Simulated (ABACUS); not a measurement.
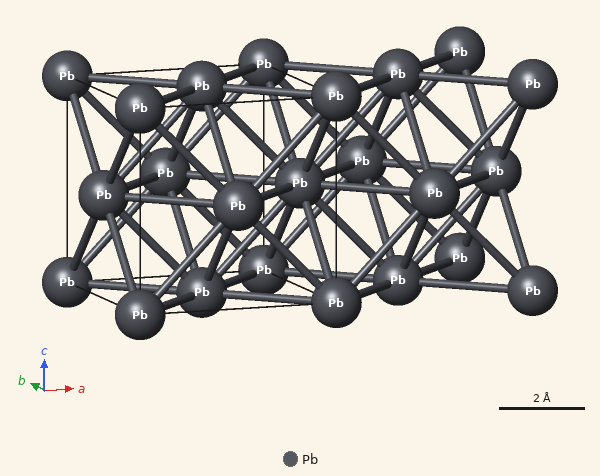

Figure 1. The input geometry (ball-and-stick view of the cell 4 times as large as that of the calculation, set on its symmetry axes, repeated 2 × 1 × 1, seen slightly off an axis). Near neighbours in the crystal (not all of them lie inside the picture): Pb has 12 Pb at 3.50 Å.

**Pb: band-structure run**

- system: Pb (Fm-3m, 1 atom in the cell)
- method: Kohn-Sham DFT of a periodic cell, TASK, SG15 ONCV 1.2 PBE, no spin polarisation (ABACUS 3.10.1)

The structure derives from an entry of the Crystallography Open Database. It belongs to a series of runs on one base structure; here: bands on the converged density.

### The program's output
```
ABACUS v3.10.1

               Atomic-orbital Based Ab-initio Computation at UStc

 ------------------------------------------------------------------------------------

 READING GENERAL INFORMATION
                           global_out_dir = OUT.Pb/
                           global_in_card = INPUT
                               pseudo_dir = ./
                              orbital_dir =
                                    DSIZE = 4
                                    GSIZE = 1

 READING UNITCELL INFORMATION
                                    ntype = 1
                  lattice constant (Bohr) = 1.88973
              lattice constant (Angstrom) = 1

 READING ATOM TYPE 1
                               atom label = Pb
                      L=0, number of zeta = 1
                      L=1, number of zeta = 1
                      L=2, number of zeta = 1
             number of atom for this type = 1

                        TOTAL ATOM NUMBER = 1
DIRECT COORDINATES
    atom                   x                   y                   z     mag                  vx                  vy                  vz
taud_Pb1            0.0000000000        0.0000000000        0.0000000000  0.0000        0.0000000000        0.0000000000        0.0000000000

                          Volume (Bohr^3) = 204.627
                             Volume (A^3) = 30.3225

 Lattice vectors: (Cartesian coordinate: in unit of a_0)
                   +0            +2.47502            +2.47502
             +2.47502                  +0            +2.47502
             +2.47502            +2.47502                  +0
 Reciprocal vectors: (Cartesian coordinate: in unit of 2 pi/a_0)
            -0.202019           +0.202019           +0.202019
            +0.202019           -0.202019           +0.202019
            +0.202019           +0.202019           -0.202019
 The esolver type has been set to : ksdft_pw

                PAO radial cut off (Bohr) = 10

 Read in pseudopotential file is Pb_ONCV_PBE-1.2.upf
                     pseudopotential type = NC
          exchange-correlation functional = PBE
                 nonlocal core correction = 0
                        valence electrons = 14
                                     lmax = 3
                           number of zeta = 0
                     number of projectors = 8
                           L of projector = 0
                           L of projector = 0
                           L of projector = 1
                           L of projector = 1
                           L of projector = 2
                           L of projector = 2
                           L of projector = 3
                           L of projector = 3
 XC functional updated to : MGGA_X_TASK+LDA_C_PW
          exchange-correlation functional = MGGA_X_TASK+LDA_C_PW
     initial pseudo atomic orbital number = 0

 SETUP THE ELECTRONS NUMBER
            electron number of element Pb = 14
      total electron number of element Pb = 14
            AUTOSET number of electrons:  = 14
                           occupied bands = 7
                                   NBANDS = 17
                                   NLOCAL = 9

%%%%%%%%%%%%%%%%%%%%%%%%%%%%%%%%%%%%%%%%%%%%%%%%%%%%%%%%%%%%%%%%%%%%%%%%%%%%%%%%%%%%%%%%%%%%%%%%%%%%%%%%%%
 Warning: the number of valence electrons in pseudopotential > 4 for Pb: [Xe] 4f14 5d10 6s2 6p2
 Pseudopotentials with additional electrons can yield (more) accurate outcomes, but may be less efficient.
 If you're confident that your chosen pseudopotential is appropriate, you can safely ignore this warning.
%%%%%%%%%%%%%%%%%%%%%%%%%%%%%%%%%%%%%%%%%%%%%%%%%%%%%%%%%%%%%%%%%%%%%%%%%%%%%%%%%%%%%%%%%%%%%%%%%%%%%%%%%%

 SETUP THE PLANE WAVE BASIS
 energy cutoff for charge/potential (unit:Ry) = 292
            fft grid for charge/potential = [ 36, 36, 36 ]
                        fft grid division = [ 1, 1, 1 ]
        big fft grid for charge/potential = [ 36, 36, 36 ]
                                     nbxx = 46656
                                     nrxx = 46656

 SETUP PLANE WAVES FOR CHARGE/POTENTIAL
                    number of plane waves = 17153
                         number of sticks = 871

 PARALLEL PW FOR CHARGE/POTENTIAL
     PROC   COLUMNS(POT)             PW
        1            871          17153
 --------------- sum -------------------
        1            871          17153
                            number of |g| = 217
                                  max |g| = 26.2826
                                  min |g| = 0

----------- Double Check Mixing Parameters Begin ------------
mixing_type: broyden
mixing_beta: 0.7
mixing_gg0: 1
mixing_gg0_min: 0.1
mixing_ndim: 8
----------- Double Check Mixing Parameters End ------------

 SETUP K-POINTS
                                    nspin = 1
                                   nkstot = 102
K-POINTS DIRECT COORDINATES
 KPOINTS    DIRECT_X    DIRECT_Y    DIRECT_Z  WEIGHT
       1  0.00000000  0.00000000  0.00000000  1.0000
       2  0.05000000  0.00000000  0.05000000  1.0000
       3  0.10000000  0.00000000  0.10000000  1.0000
       4  0.15000000  0.00000000  0.15000000  1.0000
       5  0.20000000  0.00000000  0.20000000  1.0000
       6  0.25000000  0.00000000  0.25000000  1.0000
       7  0.30000000  0.00000000  0.30000000  1.0000
       8  0.35000000  0.00000000  0.35000000  1.0000
       9  0.40000000  0.00000000  0.40000000  1.0000
      10  0.45000000  0.00000000  0.45000000  1.0000
      11  0.50000000  0.00000000  0.50000000  1.0000
      12  0.50000000  0.02500000  0.52500000  1.0000
      13  0.50000000  0.05000000  0.55000000  1.0000
      14  0.50000000  0.07500000  0.57500000  1.0000
      15  0.50000000  0.10000000  0.60000000  1.0000
      16  0.50000000  0.12500000  0.62500000  1.0000
      17  0.50000000  0.15000000  0.65000000  1.0000
      18  0.50000000  0.17500000  0.67500000  1.0000
      19  0.50000000  0.20000000  0.70000000  1.0000
      20  0.50000000  0.22500000  0.72500000  1.0000
      21  0.50000000  0.25000000  0.75000000  1.0000
      22  0.48750000  0.26250000  0.75000000  1.0000
      23  0.47500000  0.27500000  0.75000000  1.0000
      24  0.46250000  0.28750000  0.75000000  1.0000
      25  0.45000000  0.30000000  0.75000000  1.0000
      26  0.43750000  0.31250000  0.75000000  1.0000
      27  0.42500000  0.32500000  0.75000000  1.0000
      28  0.41250000  0.33750000  0.75000000  1.0000
      29  0.40000000  0.35000000  0.75000000  1.0000
      30  0.38750000  0.36250000  0.75000000  1.0000
[... 72 further k points ...]

           k-point number in this process = 26
       minimum distributed K point number = 25

[... K-POINTS CARTESIAN COORDINATES: 26 rows ...]

[... K-POINTS DIRECT COORDINATES: 26 rows ...]

 SETUP PLANE WAVES FOR WAVE FUNCTIONS
     energy cutoff for wavefunc (unit:Ry) = 73
              fft grid for wave functions = [ 36, 36, 36 ]
                    number of plane waves = 2733
                         number of sticks = 253

 PARALLEL PW FOR WAVE FUNCTIONS
     PROC   COLUMNS(POT)             PW
        1            253           2733
 --------------- sum -------------------
        1            253           2733

 SETUP NONLOCAL PSEUDOPOTENTIALS IN PLANE WAVE BASIS
 Pb non-local projectors:
 projector 1 L=0
 projector 2 L=0
 projector 3 L=1
 projector 4 L=1
 projector 5 L=2
 projector 6 L=2
 projector 7 L=3
 projector 8 L=3
      TOTAL NUMBER OF NONLOCAL PROJECTORS = 32

 Init Non-Local PseudoPotential table :
 Init Non-Local-Pseudopotential done.

                                     npwx = 2180

 -------------------------------------------
 NONSELF-CONSISTENT
 -------------------------------------------
                                 init_chg = file
 try to read charge from file
 Read in the charge density: OUT.Pb//Pb-CHARGE-DENSITY.restart
 try to read kinetic energy density from file
 Read in the kinetic energy density: OUT.Pb//Pb-TAU-DENSITY.restart

 PW ALGORITHM --------------- ION=   1  ELEC=   1--------------------------------
 k(1/102) Iter steps (avg)=13 threshold=1e-07
 k(2/102) Iter steps (avg)=13 threshold=1e-07
 k(3/102) Iter steps (avg)=13 threshold=1e-07
 k(4/102) Iter steps (avg)=14 threshold=1e-07
 k(5/102) Iter steps (avg)=17 threshold=1e-07
 k(6/102) Iter steps (avg)=18 threshold=1e-07
 k(7/102) Iter steps (avg)=23 threshold=1e-07
 k(8/102) Iter steps (avg)=20 threshold=1e-07
 k(9/102) Iter steps (avg)=23 threshold=1e-07
 k(10/102) Iter steps (avg)=20 threshold=1e-07
 k(11/102) Iter steps (avg)=23 threshold=1e-07
 k(12/102) Iter steps (avg)=21 threshold=1e-07
 k(13/102) Iter steps (avg)=21 threshold=1e-07
 k(14/102) Iter steps (avg)=24 threshold=1e-07
 k(15/102) Iter steps (avg)=26 threshold=1e-07
 k(16/102) Iter steps (avg)=23 threshold=1e-07
 k(17/102) Iter steps (avg)=25 threshold=1e-07
 k(18/102) Iter steps (avg)=22 threshold=1e-07
 k(19/102) Iter steps (avg)=22 threshold=1e-07
 k(20/102) Iter steps (avg)=25 threshold=1e-07
 k(21/102) Iter steps (avg)=23 threshold=1e-07
 k(22/102) Iter steps (avg)=22 threshold=1e-07
 k(23/102) Iter steps (avg)=22 threshold=1e-07
 k(24/102) Iter steps (avg)=21 threshold=1e-07
 k(25/102) Iter steps (avg)=20 threshold=1e-07
 k(26/102) Iter steps (avg)=21 threshold=1e-07
[... levels at 26 k points of this process ...]

 Density error is 0.00000000000
                          Error Threshold = 1.00000000000e-07
----------------------------------------------------------
     Energy           Rydberg                 eV
----------------------------------------------------------
 E_KohnSham     -110.1881965878      -1499.1873259378
 E_KS(sigma->0) -110.1876260468      -1499.1795633300
 E_Harris       -110.1881965878      -1499.1873259378
 E_band         1.2383902619         16.8491639092
 E_one_elec     -21.9036294472       -298.0141673626
 E_Hartree      19.2353825343        261.7108056755
 E_xc           -11.4516885577       -155.8082161055
 E_Ewald        -96.0671200353       -1307.0602229297
 E_entropy(-TS) -0.0011410819        -0.0155252154
 E_descf        0.0000000000         0.0000000000
 E_exx          0.0000000000         0.0000000000
 E_Fermi        0.9728314069         13.2360503265
----------------------------------------------------------

 charge density convergence is achieved
 final etot is -1499.1873259 eV
 EFERMI = 13.236050327 eV

 STATE ENERGY(eV) AND OCCUPATIONS    NSPIN == 1
 1/26 kpoint (Cartesian) = 0.0000 0.0000 0.0000 (2109 pws)
       1       -1.40567      0.0196078
       2       -1.40567      0.0196078
       3       -1.40567      0.0196078
       4       -1.13835      0.0196078
       5       -1.13835      0.0196078
       6      -0.985119      0.0196078
       7        21.2504    4.79827e-72
       8        21.2504    4.79827e-72
       9        21.2504    4.79827e-72
      10        28.3846        0.00000
      11        28.6976        0.00000
      12        33.6399        0.00000
      13        33.6399        0.00000
      14        33.6399        0.00000
      15        34.0343        0.00000
      16        34.0343        0.00000
      17        34.0343        0.00000

 2/26 kpoint (Cartesian) = 0.0000 0.020202 0.0000 (2121 pws)
       1       -1.41427      0.0196078
       2       -1.39250      0.0196078
       3       -1.39250      0.0196078
       4       -1.14884      0.0196078
       5       -1.13261      0.0196078
       6      -0.911789      0.0196078
       7        20.8473    1.52040e-68
       8        21.0701    1.76559e-70
       9        21.0701    1.76559e-70
      10        28.5617        0.00000
      11        28.8285        0.00000
      12        33.2556        0.00000
      13        33.8619        0.00000
      14        33.8619        0.00000
      15        33.9135        0.00000
      16        34.1609        0.00000
      17        34.1609        0.00000

 3/26 kpoint (Cartesian) = 0.0000 0.040404 0.0000 (2141 pws)
       1       -1.43917      0.0196078
       2       -1.35389      0.0196078
       3       -1.35389      0.0196078
       4       -1.18422      0.0196078
       5       -1.11592      0.0196078
       6      -0.688018      0.0196078
       7        19.8595    5.77399e-60
       8        20.5784    3.29527e-66
       9        20.5784    3.29527e-66
      10        28.2276        0.00000
      11        29.6410        0.00000
      12        32.0615        0.00000
      13        34.3113        0.00000
      14        34.3113        0.00000
      15        34.6574        0.00000
      16        34.7037        0.00000
      17        34.7037        0.00000

 4/26 kpoint (Cartesian) = 0.0000 0.060606 0.0000 (2145 pws)
       1       -1.47779      0.0196078
       2       -1.29257      0.0196078
       3       -1.29257      0.0196078
       4       -1.24222      0.0196078
       5       -1.08985      0.0196078
       6      -0.316758      0.0196078
       7        18.5986    5.17400e-49
       8        19.8860    3.39946e-60
       9        19.8860    3.39946e-60
      10        27.8208        0.00000
      11        29.0378        0.00000
      12        32.6439        0.00000
      13        34.8120        0.00000
      14        34.8120        0.00000
      15        35.7137        0.00000
      16        35.7137        0.00000
      17        35.7371        0.00000

 5/26 kpoint (Cartesian) = 0.0000 0.080807 0.0000 (2149 pws)
       1       -1.52617      0.0196078
       2       -1.31673      0.0196078
       3       -1.21323      0.0196078
       4       -1.21323      0.0196078
       5       -1.05686      0.0196078
       6       0.193731      0.0196078
       7        17.2207    4.81141e-37
       8        19.1066    2.00326e-53
       9        19.1066    2.00326e-53
      10        27.4227        0.00000
      11        27.6324        0.00000
      12        34.3981        0.00000
      13        35.4565        0.00000
      14        35.4565        0.00000
      15        36.9595        0.00000
      16        36.9595        0.00000
      17        37.0546        0.00000

 6/26 kpoint (Cartesian) = 0.0000 0.10101 0.0000 (2141 pws)
       1       -1.57945      0.0196078
       2       -1.40045      0.0196078
       3       -1.12243      0.0196078
       4       -1.12243      0.0196078
       5       -1.02009      0.0196078
       6       0.830434      0.0196078
       7        15.7923    1.22816e-24
       8        18.3293    1.13035e-46
       9        18.3293    1.13035e-46
      10        26.3331        0.00000
      11        27.0716        0.00000
      12        36.2396        0.00000
      13        36.2396        0.00000
      14        36.2920        0.00000
      15        38.3189        0.00000
      16        38.3189        0.00000
      17        38.5460        0.00000

[... levels at 20 further k points ...]

 --------------------------------------------
 !FINAL_ETOT_IS -1499.187325937758 eV
 --------------------------------------------

 Output bands in file: OUT.Pb/BANDS_1.dat
```

### Standard output
```
ABACUS v3.10.1

               Atomic-orbital Based Ab-initio Computation at UStc

 dft_functional readin is: MGGA_X_TASK+LDA_C_PW
 dft_functional in pseudopot file is: PBE
 Please make sure this is what you need

%%%%%%%%%%%%%%%%%%%%%%%%%%%%%%%%%%%%%%%%%%%%%%%%%%%%%%%%%%%%%%%%%%%%%%%%%%%%%%%%%%%%%%%%%%%%%%%%%%%%%%%%%
 Warning: the number of valence electrons in pseudopotential > 4 for Pb: [Xe] 4f14 5d10 6s2 6p2
 Pseudopotentials with additional electrons can yield (more) accurate outcomes, but may be less efficient.
 If you're confident that your chosen pseudopotential is appropriate, you can safely ignore this warning.
%%%%%%%%%%%%%%%%%%%%%%%%%%%%%%%%%%%%%%%%%%%%%%%%%%%%%%%%%%%%%%%%%%%%%%%%%%%%%%%%%%%%%%%%%%%%%%%%%%%%%%%%%

 UNIFORM GRID DIM        : 36 * 36 * 36
 UNIFORM GRID DIM(BIG)   : 36 * 36 * 36
func,idMGGA_X_TASK 707
func,idLDA_C_PW 12
 ---------------------------------------------------------
 ---------------------------------------------------------
 SPIN    KPOINTS         PROCESSORS  THREADS
 1       102             4           4
 ---------------------------------------------------------
 Use plane wave basis
 ---------------------------------------------------------
 ELEMENT NATOM       XC
 Pb      1
 ---------------------------------------------------------
 Initial plane wave basis and FFT box
 ---------------------------------------------------------
 -------------------------------------------
 NONSELF-CONSISTENT :
 -------------------------------------------
 START CHARGE      : file
 ITER       ETOT/eV          EDIFF/eV         DRHO         DKIN     TIME/s
 DA1     -1.49918733e+03   0.00000000e+00   0.0000e+00   0.0000e+00  20.42
```

The run was set up as follows.

### Input file
```
INPUT_PARAMETERS
suffix              Pb
calculation         nscf
basis_type          pw
pseudo_dir          ./
symmetry            -1
dft_functional      MGGA_X_TASK+LDA_C_PW
ecutwfc             73.0
pseudo_rcut         10
nspin               1
nbands              17
ks_solver           dav
smearing_method     fd
smearing_sigma      0.00367493
scf_thr             1e-08
scf_nmax            100
mixing_type         broyden
mixing_beta         0.7
mixing_tau          1
init_chg            file
pw_diag_thr         1e-07
out_band            1
kpar                4
```

### File STRU
```
ATOMIC_SPECIES
Pb 207.2000 Pb_ONCV_PBE-1.2.upf

LATTICE_CONSTANT
1.8897261246

LATTICE_VECTORS
0.0000000000 2.4750200000 2.4750200000
2.4750200000 0.0000000000 2.4750200000
2.4750200000 2.4750200000 0.0000000000

ATOMIC_POSITIONS
Direct

Pb
0.0
1
0.0000000000 0.0000000000 0.0000000000 1 1 1
```

### File KPT
```
K_POINTS
12
Line
0.00000000 0.00000000 0.00000000 10 // G
0.50000000 0.00000000 0.50000000 10 // X
0.50000000 0.25000000 0.75000000 10 // W
0.37500000 0.37500000 0.75000000 10 // K
0.00000000 0.00000000 0.00000000 10 // G
0.50000000 0.50000000 0.50000000 10 // L
0.62500000 0.25000000 0.62500000 10 // U
0.50000000 0.25000000 0.75000000 10 // W
0.50000000 0.50000000 0.50000000 10 // L
0.37500000 0.37500000 0.75000000 1 // K
0.62500000 0.25000000 0.62500000 10 // U
0.50000000 0.00000000 0.50000000 1 // X
```

Launched with:
```bash
OMP_NUM_THREADS=1 mpirun -np 4 abacus > log
```

### Key numbers

```tsv
quantity	value
outcome	converged
space group (tolerance 0.01 Å)	Fm-3m (225)
electrons treated	14
Fermi energy of the self-consistent step	14.256 eV
hardware	4 threads of Intel Xeon (Sapphire Rapids), 16 GiB of memory available, shared host
wall time	21 s (CPU time 83 s)
peak memory	0.36 GiB
```

### Notes

Spin–orbit coupling is left out, which matters for Pb.
